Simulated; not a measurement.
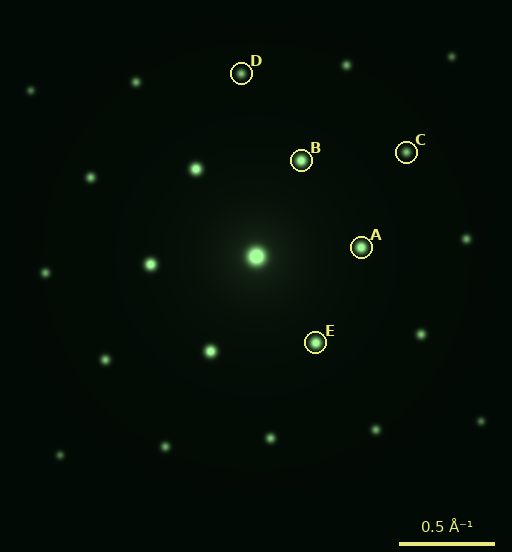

Simulated selected-area electron diffraction pattern (80 kV, kinematic approximation, thin crystal, B = 0.5 Å² for all atoms). The zone axis points towards the electron source and the pattern is seen from the source side.

FeCl2, space group R-3m (No. 166), a = 3.592 Å, c = 17.384 Å (hexagonal axes). Structure: the input geometry of an electronic-structure calculation (not necessarily at equilibrium).

Spot A is indexed -1 2 0 and spot B -2 1 0.

Question: Index the other marked spots.

Answer: C = A + B = -3 3 0 (d = 1.037 Å). D = −A + 2B = -3 0 0 (d = 1.037 Å). E = A − B = 1 1 0 (d = 1.796 Å).

Question: Give [uvw].

Answer: The cross product of A and B is parallel to [001]; every spot obeys hu + kv + lw = 0.

Timing: the run behind this (6 atoms in its input) took 3.7 min of wall time on 2 threads (processor not recorded). The program was a development build.
